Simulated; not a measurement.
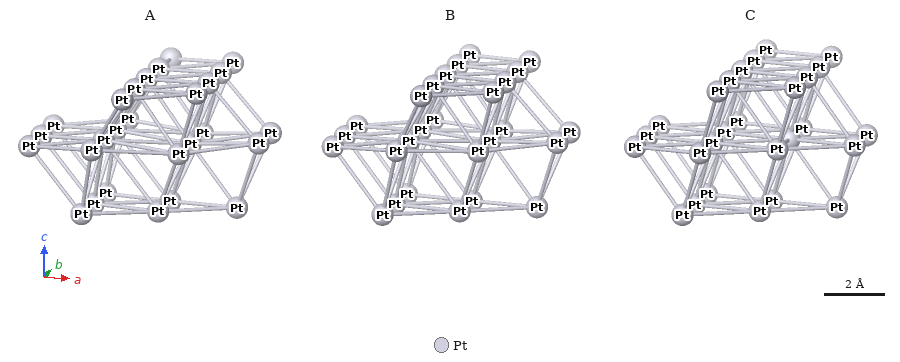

3 geometries from one constrained relaxation of a slab of composition Pt (cut from the Fm-3m phase), in shuffled order. The picture is a ball-and-stick view of the atoms within 5.8 Å of the atom that moves most (axes of the 1 × 3 repeat of the cell, outlined in the plane, without the vacuum (origin shifted)), seen from a free direction.

Case: stripe over 2 of 6 cells, two steps. 12 atoms are held fixed.

All numbers below come from DFT PBE, scalar-relativistic, plane waves, PAW. Set-up: plane-wave cutoff 420 eV; k-point mesh 2 × 12 × 1; occupations gaussian; smearing width 0.1 eV; no spin polarisation; dipole correction; atoms relaxed in a fixed cell; force threshold 0.02 eV/Å; at most 45 steps.

Q: Order the frames from highest to lowest energy.

A: C, B, A. They are steps 0, 1, 4, at +0.408 eV per cell of the calculation, +0.105 eV per cell of the calculation relative to the last. A Pt atom moves most: 0.32 Å at 30° to the normal (−c side). The lattice vectors keep their values. Among the contacts that change: Pt–Pt 2.807 → 3.112 Å, Pt–Pt 2.807 → 3.036 Å, Pt–Pt 2.807 → 2.642 Å, Pt–Pt 2.807 → 2.668 Å. Over 4 geometry steps the energy falls by 0.408 eV per cell of the calculation. The largest force component left free by the constraints goes from 0.68 to 0.017 eV/Å. Cost: 11 min on 4 threads of Arm Neoverse V1 (shared host), peak memory 5.1 GiB.
